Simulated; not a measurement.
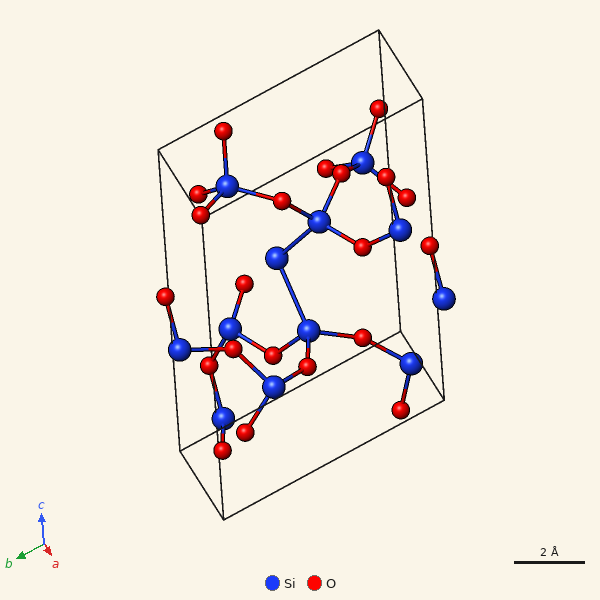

Shown here is a ball-and-stick view of the crystal, taken from a general direction. The supercell is drawn as a box. The host is SiO₂, in a cell of 24 sites, and the cell carries a charge of -1.

Question: Name the defect and give its surroundings.

Answer: Silicon on an oxygen site (an antisite). It is bonded to two Si in a bent arrangement at about 2.3 Å.

Calculation details: unnamed code, DFT PBE, scalar-relativistic, plane waves, PAW; a cutoff energy of 420 eV, k-mesh 2×2×2, Gaussian smearing of 0.01 eV, collinear spins.

Question: Is the defect spin-polarised?

Answer: Yes, a net moment of 1.0 μB per cell in this solution.

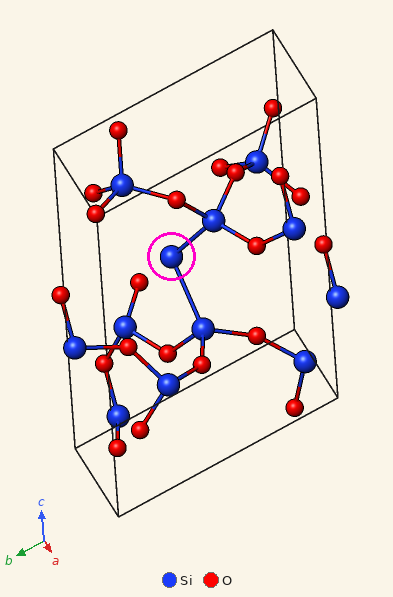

The same cell with a ring at the defect's site.

The atoms were relaxed in the host's cell with DFT PBE, scalar-relativistic, plane waves, PAW.

The PBE relaxation behind this (24 atoms in its input) took 2 min on 4 threads of Intel Xeon 6975P-C (Granite Rapids), with a peak memory of 1.3 GiB. The machine was shared, so the time is rough. The program was a development build.
